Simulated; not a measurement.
**Run report: SrO, band-structure calculation (part 2 of 2)**

Continued. System: SrO (P6₃/mmc, 4 atoms in the cell). Method: DFT, PBE0, plane waves, PAW, no spin polarisation; cutoff 420 eV, 6×6×4 k-mesh, fixed occupations. The structure derives from a Materials Project entry. The geometry comes from this level: r2SCAN.

Geometry of the input (Å; fractional positions):
```
4.2700  0.0000  0.0000
-2.1350  3.6979  0.0000
0.0000  0.0000  5.1445
Sr 0.3333  0.6667  0.9375
Sr 0.6667  0.3333  0.4375
O  0.3333  0.6667  0.4375
O  0.6667  0.3333  0.9375
```

File bands.tsv:
```
# k_distance	band_0	band_1	band_2	band_3	band_4	band_5	band_6	band_7	band_8	band_9	band_10	band_11	band_12	band_13	band_14	band_15	band_16	band_17	band_18	band_19	band_20
# fermi_ev = 4.601012
# lock_threshold_ev = 1e-6
# [0, 0, 0] at k_distance = 0.000000
# [0.5, 0, 0] at k_distance = 0.849551
# [0.3333333333, 0.3333333333, 0] at k_distance = 1.340039
# [0, 0, 0.5] at k_distance = 2.495564
# [0.5, 0, 0.5] at k_distance = 3.345115
# [0.3333333333, 0.3333333333, 0.5] at k_distance = 3.835604
# levels_relative_to = fermi_ev
# free_energy_ev = -8233.502006
# largest_residual_norms_ev = 9.485e-5 1.002e-4 3.107e-4 3.114e-4 4.686e-4 3.265e-4 3.285e-4 2.511e-4 2.154e-4 1.816e-4 1.601e-3 1.514e-3 2.208e-3 1.689e-3 1.080e-3 2.619e-3 1.148e-3 1.032e-3 1.295e-3 1.349e-3 1.778e-3
0.000000	-34.243606	-34.060126	-16.500150	-16.495407	-15.571761	-15.131026	-15.131026	-14.804570	-14.804570	-14.605228	-1.078193	-1.078193	-0.921900	-0.921900	-0.350786	0.000000	4.704718	8.581003	8.581003	9.508216	10.588774
0.849551	-34.161894	-34.100903	-17.398946	-17.330462	-15.284739	-15.233681	-14.914687	-14.813091	-14.131426	-13.908159	-1.211508	-0.893701	-0.373359	-0.372061	-0.335881	-0.265457	6.473421	7.091401	7.449313	9.610208	10.492485
1.340039	-34.128829	-34.128829	-17.419397	-17.419397	-15.435169	-15.072290	-15.072290	-14.872880	-13.854020	-13.854020	-0.983445	-0.983445	-0.428098	-0.362963	-0.362963	-0.058672	5.846544	5.936976	9.740110	9.917023	9.917023
2.495564	-34.150984	-34.150984	-17.068383	-17.068383	-14.966320	-14.966320	-14.966320	-14.966320	-14.251373	-14.251373	-1.329785	-1.329785	-1.119254	-1.119254	-1.119254	-1.119254	6.474120	6.474120	10.458184	10.458184	10.458184
3.345115	-34.129341	-34.129341	-17.732951	-17.732951	-15.051846	-15.051846	-14.701227	-14.701227	-13.735857	-13.735857	-1.716615	-1.716615	-0.937082	-0.937082	-0.437977	-0.437977	7.147466	7.147466	9.912384	9.912384	10.705275
3.835604	-34.126630	-34.126630	-17.783216	-17.783216	-15.159673	-15.159673	-14.653813	-14.653813	-13.615466	-13.615466	-1.694808	-1.694808	-0.889351	-0.889351	-0.390144	-0.390144	6.567190	6.567190	10.084937	10.084937	10.496128
```

File rho_z.tsv:
```
# z_ang	rho[e/angstrom^3]
# format = dft-planar-average/11
# lattice	4.270019263	0.000000000	0.000000000
# lattice	-2.135009632	3.697945157	0.000000000
# lattice	0.000000000	0.000000000	5.144471818
# sites	4
# site	38	0.000000000	2.465296771	4.822942329
# site	38	2.135009632	1.232648386	2.250706420
# site	8	0.000000000	2.465296771	2.250706420
# site	8	2.135009632	1.232648386	4.822942329
0.000000	6.749110e-1
0.142902	5.176317e-1
0.285804	3.613754e-1
0.428706	2.354443e-1
0.571608	1.482440e-1
0.714510	9.660585e-2
0.857412	7.190007e-2
1.000314	6.730244e-2
1.143216	8.143227e-2
1.286118	1.184711e-1
1.429020	1.870064e-1
1.571922	2.937231e-1
1.714824	4.369728e-1
1.857726	5.988166e-1
2.000628	7.404748e-1
2.143530	8.258799e-1
2.286432	8.430520e-1
2.429334	7.914936e-1
2.572236	6.749110e-1
2.715138	5.176317e-1
2.858040	3.613754e-1
3.000942	2.354443e-1
3.143844	1.482440e-1
3.286746	9.660585e-2
3.429648	7.190007e-2
3.572550	6.730244e-2
3.715452	8.143227e-2
3.858354	1.184711e-1
4.001256	1.870064e-1
4.144158	2.937231e-1
4.287060	4.369728e-1
4.429962	5.988166e-1
4.572864	7.404748e-1
4.715766	8.258799e-1
4.858668	8.430520e-1
5.001570	7.914936e-1
```

File v_z.tsv:
```
# z_ang	v_es[eV]	v_tot[eV]
# format = dft-planar-average/11
# xc	pbe0
# density_cutoff_ev	1680
# datasets	Sr=:simpson_from_first_knot:soft:fock:shift=0	O=:simpson_from_first_knot:soft:fock:shift=0
# lattice	4.270019263	0.000000000	0.000000000
# lattice	-2.135009632	3.697945157	0.000000000
# lattice	0.000000000	0.000000000	5.144471818
# sites	4
# site	38	0.000000000	2.465296771	4.822942329
# site	38	2.135009632	1.232648386	2.250706420
# site	8	0.000000000	2.465296771	2.250706420
# site	8	2.135009632	1.232648386	4.822942329
0.000000	-4.054389e0	-1.282466e1
0.142902	-3.146867e-1	-8.397458e0
0.285804	3.342976e0	-3.983202e0
0.428706	5.899540e0	-5.573822e-1
0.571608	7.193615e0	1.483633e0
0.714510	7.865188e0	2.891713e0
0.857412	8.196206e0	3.357860e0
1.000314	8.265917e0	3.309501e0
1.143216	8.064078e0	3.269772e0
1.286118	7.581834e0	2.255479e0
1.429020	6.661240e0	5.903007e-1
1.571922	4.805720e0	-2.085886e0
1.714824	1.587905e0	-6.129882e0
1.857726	-2.229453e0	-1.067234e1
2.000628	-5.692678e0	-1.471732e1
2.143530	-7.983959e0	-1.733591e1
2.286432	-8.471819e0	-1.791182e1
2.429334	-7.035827e0	-1.624589e1
2.572236	-4.054389e0	-1.282466e1
2.715138	-3.146867e-1	-8.397458e0
2.858040	3.342976e0	-3.983202e0
3.000942	5.899540e0	-5.573822e-1
3.143844	7.193615e0	1.483633e0
3.286746	7.865188e0	2.891713e0
3.429648	8.196206e0	3.357860e0
3.572550	8.265917e0	3.309501e0
3.715452	8.064078e0	3.269772e0
3.858354	7.581834e0	2.255479e0
4.001256	6.661240e0	5.903007e-1
4.144158	4.805720e0	-2.085886e0
4.287060	1.587905e0	-6.129882e0
4.429962	-2.229453e0	-1.067234e1
4.572864	-5.692678e0	-1.471732e1
4.715766	-7.983959e0	-1.733591e1
4.858668	-8.471819e0	-1.791182e1
5.001570	-7.035827e0	-1.624589e1
```

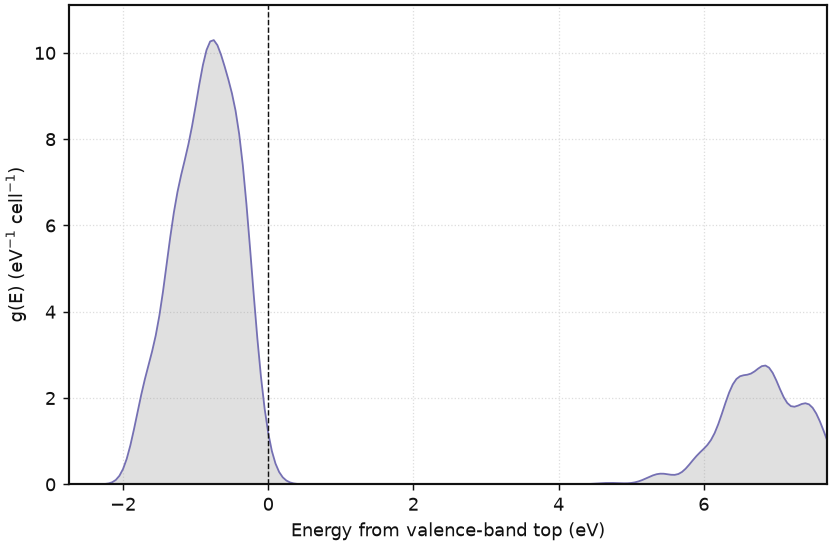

Fig. 1: Density of states (the curve is built from the levels of the k mesh with Gaussians 0.4 eV wide, which also blur the band edges), with energies from the valence-band top. There is a gap of 4.70 eV on the k-point mesh. Small ripples come from the finite k-point mesh.

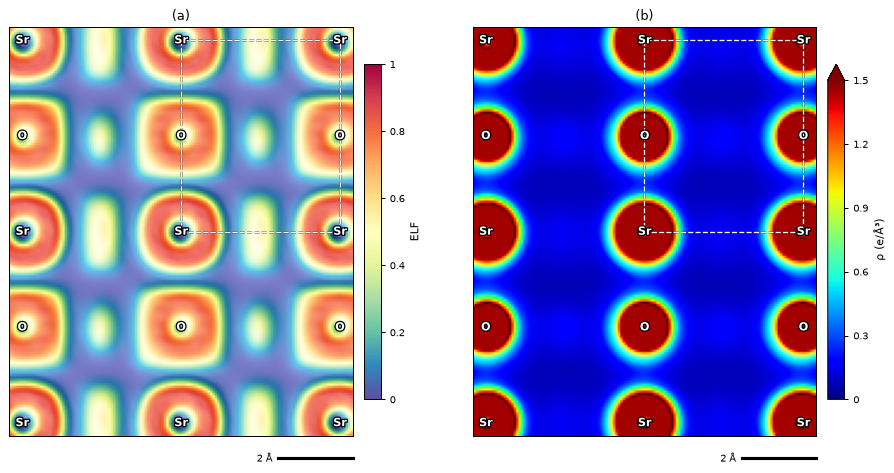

Fig. 2: (a) electron localisation function; (b) valence pseudo-density on the (100) plane of the conventional cell. The section cuts through Sr and O sites. Sr–O (2.57 Å): the density is about 0.24 e/Å³ at the midpoint; the ELF peaks at about 0.80 in the valence shell of O, 0.7 Å from its nucleus, and drops to about 0.05 between the two atoms, which marks two separate closed shells. Away from the nuclei the density in this plane falls to 0.03 e/Å³ at its lowest. The strong features right at Sr lie inside the PAW spheres (semicore, d or f shells) and say nothing about bonding. The plotted fields are those of the smooth pseudo-waves, so they aren't physical inside the PAW spheres.

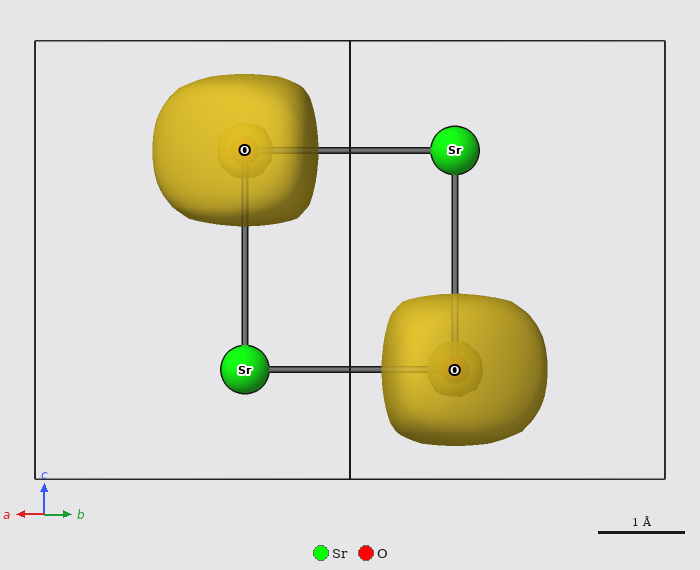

Fig. 3: Isosurface of the ELF at 0.65 (yellow), seen along [110]. Core shells and regions of very low density are left out. Sticks mark near contacts. The outline is the cell set on symmetry axes. Along the contacts the grid gives the following. Sr–O (2.57 Å): the ELF peaks at about 0.80 in the valence shell of O, 0.7 Å from its nucleus, and drops to about 0.05 between the two atoms, which marks a closed-shell, largely ionic contact.

Results in brief:

```tsv
quantity	value
outcome	converged
space group (tolerance 0.01 Å)	P6₃/mmc (194)
electrons treated	32
free energy	−8233.5020 eV
Fermi energy	4.601 eV
gap on the k-point mesh	4.70 eV
pressure	−0.35 GPa
largest force (length of the vector)	under 0.001 eV/Å
hardware	2 threads of Arm Neoverse V1, 24 GiB of memory available, shared host
wall time	66 s (CPU time 2.1 min)
peak memory	1.6 GiB
```

Notes:

The program warns: the exchange loop's threshold is looser than advised for the stress; the SCF threshold is looser than advised for the printed stress.
